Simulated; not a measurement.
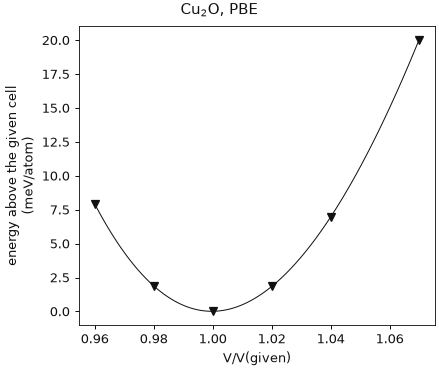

The picture above shows the energy above the given cell against V/V(given) for Cu₂O, space group Pn-3m (No. 224).

Starting cell:
```yaml
crystal:
  lattice:
    - [4.29862, 0.00000, 0.00000]
    - [0.00000, 4.29862, 0.00000]
    - [0.00000, 0.00000, 4.29862]
  atoms:
    - { symbol: Cu, position: [0.25000, 0.25000, 0.25000] }
    - { symbol: Cu, position: [0.25000, 0.75000, 0.75000] }
    - { symbol: Cu, position: [0.75000, 0.75000, 0.25000] }
    - { symbol: Cu, position: [0.75000, 0.25000, 0.75000] }
    - { symbol: O, position: [0.00000, 0.00000, 0.00000] }
    - { symbol: O, position: [0.50000, 0.50000, 0.50000] }
```

Calculation: plane-wave density functional theory, PAW datasets, Gaussian smearing 0.05 eV: equation of state, the given cell scaled in volume with shape and atoms relaxed at each volume; third-order Birch-Murnaghan fit. Level: PBE, spin-orbit.

PAW set soft_2; wave cutoff 420 eV; k mesh 8×8×8.

V(given) is 13.24 Å³/atom.

From this curve and the settings, what does the calculation give for the pressure and gap on the k mesh at the same points?

The pressure falls from 5.0 GPa at V/V(given) 0.96 to −6.5 GPa at 1.07, and changes sign near 1.00. The gap on the k mesh stays open and runs from 0.480 eV at V/V(given) 0.96 to 0.260 eV at 1.07.

```csv
V/V(given),pressure (GPa),gap on the k mesh (eV)
0.96,5.0,0.480
0.98,2.3,0.434
1.00,0.0,0.391
1.02,-2.1,0.350
1.04,-4.0,0.312
1.07,-6.5,0.260
```

Cost: 6 of the runs behind this (inputs of 6 atoms) took 13 to 84 s of wall time each (median 14 s), on 4 threads of Intel Xeon Platinum 8488C (Sapphire Rapids). Launch command: `dft run input.yaml --threads 4 --pin off --max-ram 7168MiB --backend cpu --events-out ev --progress --plain --runs-dir out`. The hosts were shared, so the times are rough. The program was a development build.
